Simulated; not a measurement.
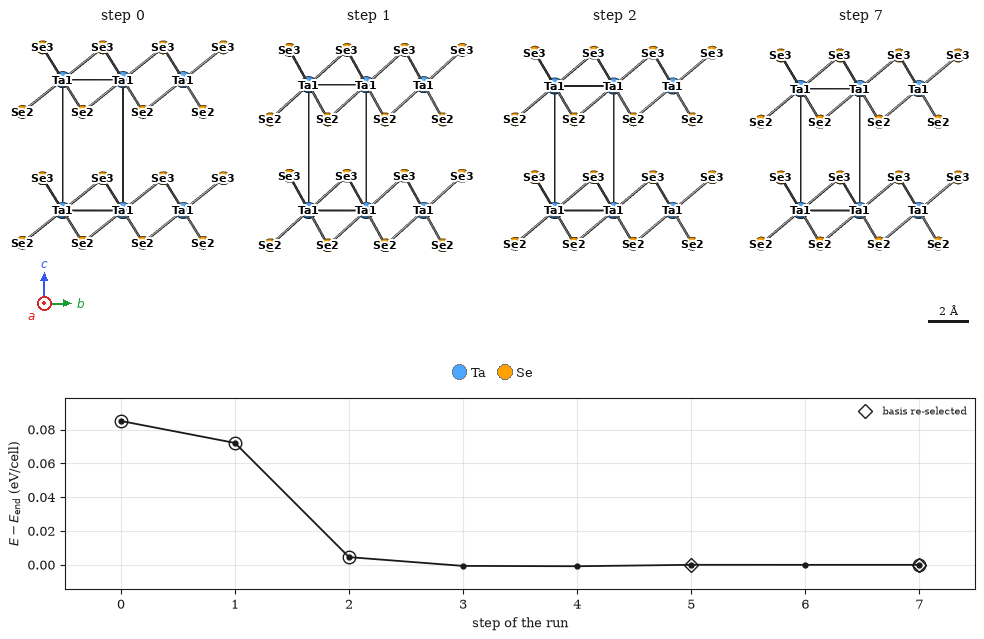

Frames of a relaxation of a crystal of TaSe2 (set up in P-3m1), marked on the history of the run. Style: ball-and-stick. Shown: the cell of the calculation, repeated 1 × 2 × 1 with one cell outlined, along the a axis.

Computed with DFT PBE+D3(BJ), scalar-relativistic, plane waves, PAW. Settings: plane-wave cutoff 420 eV; k-point mesh 12 × 12 × 6; occupations gaussian; smearing width 0.1 eV; no spin polarisation; cell and atoms relaxed; force threshold 0.02 eV/Å; at most 70 steps.

Q: Describe the path.

A: After 5 accepted moves (7 points after the start) the energy has fallen by 85.1 meV per cell of the calculation. Largest force component: 0.29 eV/Å at the start, 0.0004 eV/Å at the end. The pressure goes from −1.66 to 0.00 GPa. At 2 points the geometry stayed and the basis and grid were re-selected for the new cell (energy shift of 0.8 meV per cell of the calculation at most each time). The largest moves relative to the cell, 0.15 Å, are those of Se2 and Se3. Se2 goes along −c. Ta stays in place. Cell: a = b 3.510 → 3.439 Å (−2.0 %), c 6.600 → 6.148 Å (−6.8 %). Volume −10.6 %. Among the contacts that change: Ta1–Se2 2.599 → 2.594 Å. The space group stays P-3m1 (No. 164). From step 0 to 1: Se atoms move most (0.19 Å), volume −12.3 %, energy −13.0 meV per cell of the calculation. From step 1 to 2: Se atoms move most (0.05 Å), volume +4.2 %, energy −67.6 meV per cell of the calculation. From step 2 to 7: Se atoms move most (0.03 Å), volume −2.1 %, energy −4.6 meV per cell of the calculation.

| step | E − E(0), meV/atom | largest force component, eV/Å | pressure, GPa | volume, Å³/atom | note |
| --- | --- | --- | --- | --- | --- |
| 0 | 0.00 | 0.2864 | -1.66 | 23.469 |  |
| 1 | -4.33 | 0.5958 | -0.31 | 20.574 |  |
| 2 | -26.85 | 0.0689 | -0.92 | 21.446 |  |
| 3 | -28.58 | 0.0418 | 0.37 | 20.912 |  |
| 4 | -28.64 | 0.0116 | -0.08 | 21.002 |  |
| 5 | -28.36 | 0.0113 | -0.09 | 21.002 | same geometry, new basis |
| 6 | -28.37 | 0.0003 | 0.00 | 20.989 |  |
| 7 | -28.37 | 0.0004 | 0.00 | 20.989 | same geometry, new basis |

Cost: the PBE+D3(BJ) cell relaxation behind this (3 atoms in its input) took 23 s of wall time on 2 threads of Intel Xeon Platinum 8488C (Sapphire Rapids), with a peak memory of 0.51 GiB. Command: `dft run input.yaml --threads 2 --pin off --max-ram 5120MiB --backend cpu --events-out ev --progress --plain --runs-dir out`. The host was shared, so the time is rough. The program was a development build.
